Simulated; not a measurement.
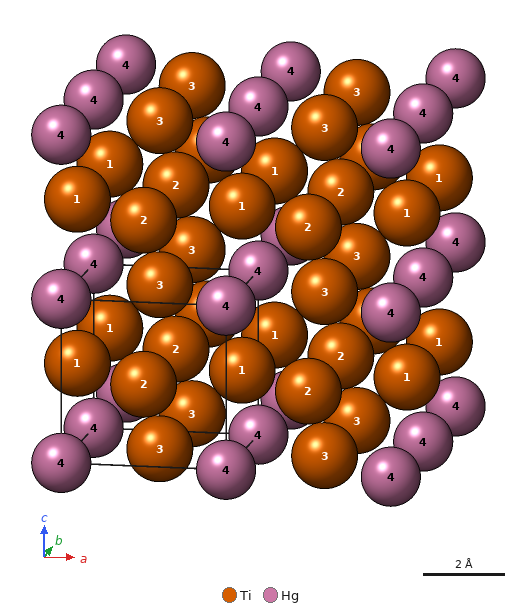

This is a symmetric starting cell of Ti3Hg. A spheres-only model of the cell of the calculation, repeated 2 × 2 × 2 with one cell outlined, seen slightly off an axis.

The calculation used DFT PBE, scalar-relativistic, plane waves, PAW. Settings: plane-wave cutoff 420 eV; k-point mesh 10 × 10 × 10; occupations gaussian; smearing width 0.1 eV; no spin polarisation.

Change: All lengths are scaled by +0.8 % (volume +2.4 %), the atoms keeping their fractional coordinates. No relaxation follows. The starting cell wasn't computed here and needn't be at equilibrium, so pressure and forces aren't due to the change alone.

Input file:
```yaml
crystal:
  lattice:
    - [4.198889816, 0.0, 0.0]
    - [0.0, 4.198889816, 0.0]
    - [0.0, 0.0, 4.198889816]
  atoms:
    - { symbol: Ti, position: [0.0, 0.5, 0.5] }
    - { symbol: Ti, position: [0.5, 0.0, 0.5] }
    - { symbol: Ti, position: [0.5, 0.5, 0.0] }
    - { symbol: Hg, position: [0.0, 0.0, 0.0] }
basis:
  ecutwfc: 420
kpoints:
  mp_grid: { grid: [10, 10, 10] }
hamiltonian:
  xc: pbe
scf:
  occupations: { method: gaussian, width: 0.1 }
output:
  forces: true
  stress: true
  eigenvalues: true
  populations: true
```

Q: What is the effect?

A: The pressure is −4.7 GPa (not all of it need come from the change, since the unchanged cell can be under pressure at this level too). All forces vanish by symmetry. Near-neighbour distances before and after: Hg–Ti 2.945 → 2.969 Å, Ti–Ti 2.945 → 2.969 Å. The space group stays Pm-3m (No. 221).

Time and hardware: the PBE single point behind this (4 atoms in its input) took 8.2 s of wall time on one thread (processor not recorded). The program was a development build.
